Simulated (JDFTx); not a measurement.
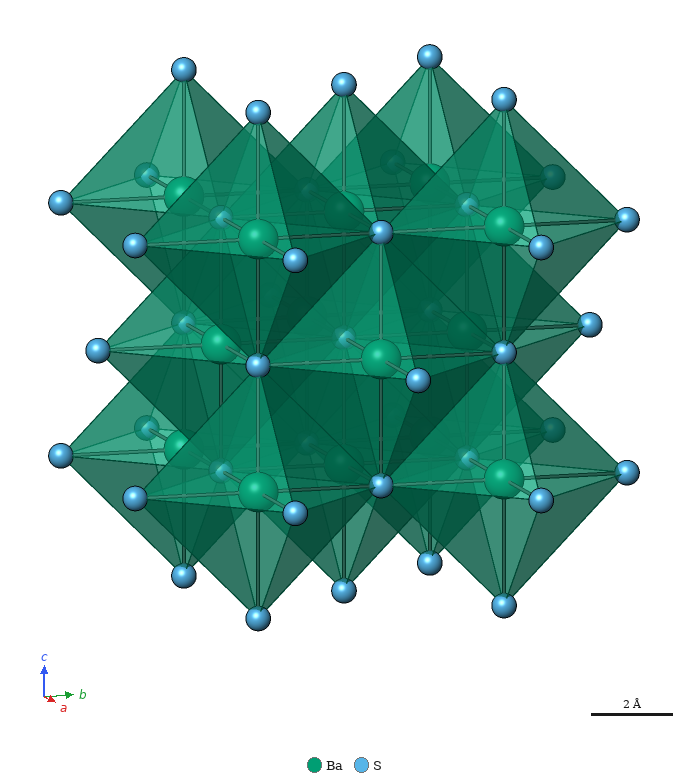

**Figure 1.** The structure as given in the input (polyhedral view of the cell 4 times as large as that of the calculation, set on its symmetry axes, seen slightly off an axis; polyhedra are completed across the faces of the cell).

## Electronic-structure run of BaS

BaS (Fm-3m, 2 atoms in the cell), computed with Kohn-Sham DFT of a periodic cell, PBEsol, PseudoDojo-SR-PBEsol-0.4.1-standard, no spin polarisation (JDFTx 1.7.0 (patched build)).

The structure derives from an entry of the Crystallography Open Database.

The program's output:
```
*************** JDFTx 1.7.0 (patched build) ***************

Input parsed successfully to the following command list (including defaults):
[... the input with its defaults ...]

---------- Initializing the Grid ----------
R =
[            0      6.03531      6.03531  ]
[      6.03531            0      6.03531  ]
[      6.03531      6.03531            0  ]
unit cell volume = 439.673
G =
[  -0.520535   0.520535   0.520535  ]
[   0.520535  -0.520535   0.520535  ]
[   0.520535   0.520535  -0.520535  ]
Minimum fftbox size, Smin = [  56  56  56  ]
Chosen fftbox size, S = [  56  56  56  ]

---------- Initializing tighter grid for wavefunction operations ----------
R =
[            0      6.03531      6.03531  ]
[      6.03531            0      6.03531  ]
[      6.03531      6.03531            0  ]
unit cell volume = 439.673
G =
[  -0.520535   0.520535   0.520535  ]
[   0.520535  -0.520535   0.520535  ]
[   0.520535   0.520535  -0.520535  ]
Minimum fftbox size, Smin = [  40  40  40  ]
Chosen fftbox size, S = [  40  40  40  ]

---------- Exchange Correlation functional ----------
Initalized PBEsol GGA exchange.
Initalized PBEsol GGA correlation.

---------- Setting up pseudopotentials ----------
Width of ionic core gaussian charges (only for fluid interactions / plotting) set to 0

Reading pseudopotential file 'pseudo/Ba.upf':
  'Ba' pseudopotential, 'PBESOL' functional
  Generated using ONCVPSP code by D. R. Hamann
  10 valence electrons, 3 orbitals, 6 projectors, 1001 radial grid points, with lMax = 2
    5S    l: 0   occupation:  2.0   eigenvalue: -1.238581
    5P    l: 1   occupation:  6.0   eigenvalue: -0.688736
    6S    l: 0   occupation:  2.0   eigenvalue: -0.119319
  Core radius for overlap checks: 2.08 bohrs.

Reading pseudopotential file 'pseudo/S.upf':
  'S' pseudopotential, 'PBESOL' functional
  Generated using ONCVPSP code by D. R. Hamann
  6 valence electrons, 2 orbitals, 6 projectors, 1001 radial grid points, with lMax = 2
    3S    l: 0   occupation:  2.0   eigenvalue: -0.631879
    3P    l: 1   occupation:  4.0   eigenvalue: -0.256451
  Core radius for overlap checks: 1.58 bohrs.

Initialized 2 species with 2 total atoms.

Folded 50 k-points by 1x1x1 to 50 k-points.

---------- Setting up k-points, bands, fillings ----------
No reducable k-points.
Computing the number of bands and number of electrons
Calculating initial fillings.
nElectrons:  16.000000   nBands: 14   nStates: 50

----- Setting up reduced wavefunction bases (one per k-point) -----
average nbasis = 2781.040 , ideal nbasis = 2784.091

---------- Setting up ewald sum ----------
Optimum gaussian width for ewald sums = 2.741135 bohr.
Real space sum over 1331 unit cells with max indices [  5  5  5  ]
Reciprocal space sum over 2197 terms with max indices [  6  6  6  ]

---------- Allocating electronic variables ----------
Reading n from file 'run.n' ... done
Initializing wave functions:  linear combination of atomic orbitals
Note: number of bands (14) exceeds available atomic orbitals (9)

----------- Band structure minimization -------------
Minimization will be done independently for each quantum number.

---- Minimization of quantum number:     0  [ +0.0000000 +0.0000000 +0.0000000 ]  0.040000000 ----
BandDavidson: Iter:   0  Eband: +0.123656753180147
BandDavidson: Iter:   1  Eband: +0.076828500745158  dEband: -4.682825e-02
BandDavidson: Iter:   2  Eband: +0.058364977878574  dEband: -1.846352e-02
BandDavidson: Iter:   3  Eband: +0.053949936681435  dEband: -4.415041e-03
[... 749 lines of inner loops ...]
BandDavidson: Iter:  11  Eband: +0.068274830484561  dEband: -1.718570e-06
BandDavidson: Iter:  12  Eband: +0.068274025693755  dEband: -8.047908e-07
BandDavidson: Converged (dEband<1.000000e-06)
	FillingsUpdate:  mu: +0.250785492  nElectrons: 16.000000

Dumping 'bands.eigStats' ...
	eMin: -0.743963 at state 20 ( [ +0.000000 +0.000000 +0.000000 ] spin 0 )
	HOMO: +0.212370 at state 0 ( [ +0.000000 +0.000000 +0.000000 ] spin 0 )
	mu  : +0.250785
	LUMO: +0.286683 at state 49 ( [ +0.500000 +0.000000 +0.500000 ] spin 0 )
	eMax: +0.561209 at state 33 ( [ +0.500000 +0.250000 -0.250000 ] spin 0 )
	HOMO-LUMO gap: +0.074314
	Optical gap  : +0.079086 at state 49 ( [ +0.500000 +0.000000 +0.500000 ] spin 0 )
Done!
```

The run was set up as follows.

Input file:
```
lattice \
    0.0000000000     6.0353128105     6.0353128105 \
    6.0353128105     0.0000000000     6.0353128105 \
    6.0353128105     6.0353128105     0.0000000000
coords-type Cartesian
ion Ba     0.0000000000     0.0000000000     0.0000000000 1
ion S      6.0353128105     6.0353128105     6.0353128105 1

ion-species pseudo/Ba.upf
ion-species pseudo/S.upf
elec-cutoff 26 208
elec-ex-corr gga-PBEsol
elec-smearing Fermi 0.0018374661
elec-n-bands 14
electronic-minimize nIterations 30 energyDiffThreshold 1e-06
davidson-band-ratio 1.3
forces-output-coords Cartesian
include path.kpoints
symmetries none
fix-electron-density run.$VAR

dump-name bands.$VAR
dump End Ecomponents EigStats BandEigs Kpoints Forces
```

File path.kpoints:
```
kpoint +0.0000000000 +0.0000000000 +0.0000000000 0.020000000000
kpoint +0.0714285714 +0.0000000000 +0.0714285714 0.020000000000
kpoint +0.1428571429 +0.0000000000 +0.1428571429 0.020000000000
kpoint +0.2142857143 +0.0000000000 +0.2142857143 0.020000000000
kpoint +0.2857142857 +0.0000000000 +0.2857142857 0.020000000000
kpoint +0.3571428571 +0.0000000000 +0.3571428571 0.020000000000
kpoint +0.4285714286 +0.0000000000 +0.4285714286 0.020000000000
kpoint +0.5000000000 +0.0000000000 +0.5000000000 0.020000000000
kpoint +0.5000000000 +0.0833333333 +0.5833333333 0.020000000000
kpoint +0.5000000000 +0.1666666667 +0.6666666667 0.020000000000
kpoint +0.5000000000 +0.2500000000 +0.7500000000 0.020000000000
kpoint +0.4375000000 +0.3125000000 +0.7500000000 0.020000000000
kpoint +0.3750000000 +0.3750000000 +0.7500000000 0.020000000000
kpoint +0.3281250000 +0.3281250000 +0.6562500000 0.020000000000
kpoint +0.2812500000 +0.2812500000 +0.5625000000 0.020000000000
kpoint +0.2343750000 +0.2343750000 +0.4687500000 0.020000000000
kpoint +0.1875000000 +0.1875000000 +0.3750000000 0.020000000000
kpoint +0.1406250000 +0.1406250000 +0.2812500000 0.020000000000
kpoint +0.0937500000 +0.0937500000 +0.1875000000 0.020000000000
kpoint +0.0468750000 +0.0468750000 +0.0937500000 0.020000000000
kpoint +0.0000000000 +0.0000000000 +0.0000000000 0.020000000000
kpoint +0.0833333333 +0.0833333333 +0.0833333333 0.020000000000
kpoint +0.1666666667 +0.1666666667 +0.1666666667 0.020000000000
kpoint +0.2500000000 +0.2500000000 +0.2500000000 0.020000000000
kpoint +0.3333333333 +0.3333333333 +0.3333333333 0.020000000000
kpoint +0.4166666667 +0.4166666667 +0.4166666667 0.020000000000
kpoint +0.5000000000 +0.5000000000 +0.5000000000 0.020000000000
kpoint +0.5250000000 +0.4500000000 +0.5250000000 0.020000000000
kpoint +0.5500000000 +0.4000000000 +0.5500000000 0.020000000000
kpoint +0.5750000000 +0.3500000000 +0.5750000000 0.020000000000
kpoint +0.6000000000 +0.3000000000 +0.6000000000 0.020000000000
kpoint +0.6250000000 +0.2500000000 +0.6250000000 0.020000000000
kpoint +0.5625000000 +0.2500000000 +0.6875000000 0.020000000000
kpoint +0.5000000000 +0.2500000000 +0.7500000000 0.020000000000
kpoint +0.5000000000 +0.2916666667 +0.7083333333 0.020000000000
kpoint +0.5000000000 +0.3333333333 +0.6666666667 0.020000000000
kpoint +0.5000000000 +0.3750000000 +0.6250000000 0.020000000000
kpoint +0.5000000000 +0.4166666667 +0.5833333333 0.020000000000
kpoint +0.5000000000 +0.4583333333 +0.5416666667 0.020000000000
kpoint +0.5000000000 +0.5000000000 +0.5000000000 0.020000000000
kpoint +0.4791666667 +0.4791666667 +0.5416666667 0.020000000000
kpoint +0.4583333333 +0.4583333333 +0.5833333333 0.020000000000
kpoint +0.4375000000 +0.4375000000 +0.6250000000 0.020000000000
kpoint +0.4166666667 +0.4166666667 +0.6666666667 0.020000000000
kpoint +0.3958333333 +0.3958333333 +0.7083333333 0.020000000000
kpoint +0.3750000000 +0.3750000000 +0.7500000000 0.020000000000
kpoint +0.6250000000 +0.2500000000 +0.6250000000 0.020000000000
kpoint +0.5833333333 +0.1666666667 +0.5833333333 0.020000000000
kpoint +0.5416666667 +0.0833333333 +0.5416666667 0.020000000000
kpoint +0.5000000000 +0.0000000000 +0.5000000000 0.020000000000
```

Run as:
```bash
jdftx -c 1 -i bands.in -o bands.out
```

Key numbers:

- outcome: converged
- space group (tolerance 0.01 Å): Fm-3m (225)
- electrons treated: 16
- gap on the band path: 2.02 eV
- hardware: 1 thread of Arm Neoverse V2, 24 GiB of memory available, shared host
- wall time: 22 s
- peak memory: 0.09 GiB
